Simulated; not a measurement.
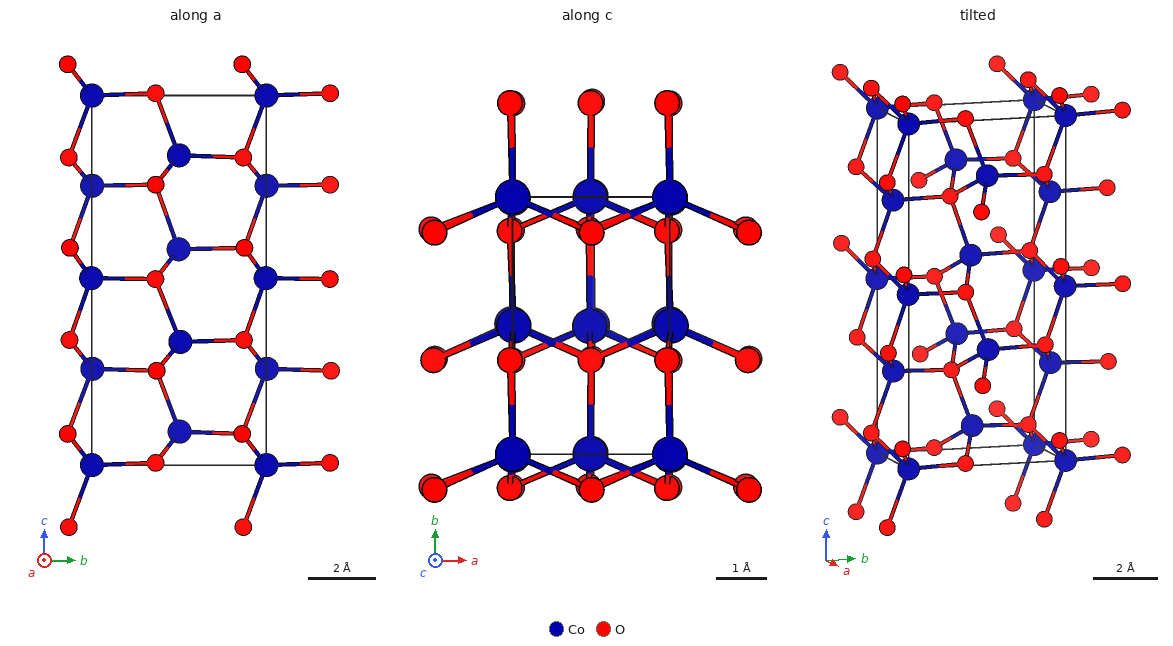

The crystal in a ball-and-stick representation, seen along the a axis, along the c axis and slightly off an axis. The parallelepiped is the unit cell. Some neighbours outside the box are added.

The composition is CoO.

Which atoms are bonded to Co?

Answer. Four O in a distorted tetrahedral arrangement at about 1.9 to 2.1 Å.

Describe the environment of the O atoms.

Answer. Four Co in a distorted tetrahedral arrangement at about 1.9 to 2.1 Å.

In how many dimensions do the bonds extend?

Answer. The bonds build a three-dimensional framework.

Name the symmetric structure of which this is a distorted version.

Answer. It is a distorted form of a primitive hexagonal structure, space group P6_3mc (No. 186) within 0.25 Å: wurtzite.

Its origin is a structure listed in the Materials Project. Earlier steps of the study, as a rule a relaxation of our own, may have changed the cell and positions, so they can lie some per cent off the listed ones. It was set up as input for a calculation with the program.

Timing: the PBEsol single point behind this (16 atoms in its input) was stopped at its time limit after 13 min of wall time on one thread of Intel Xeon 6975P-C (Granite Rapids), with a peak memory of 2 GiB. The host was shared, and the program was a development build.
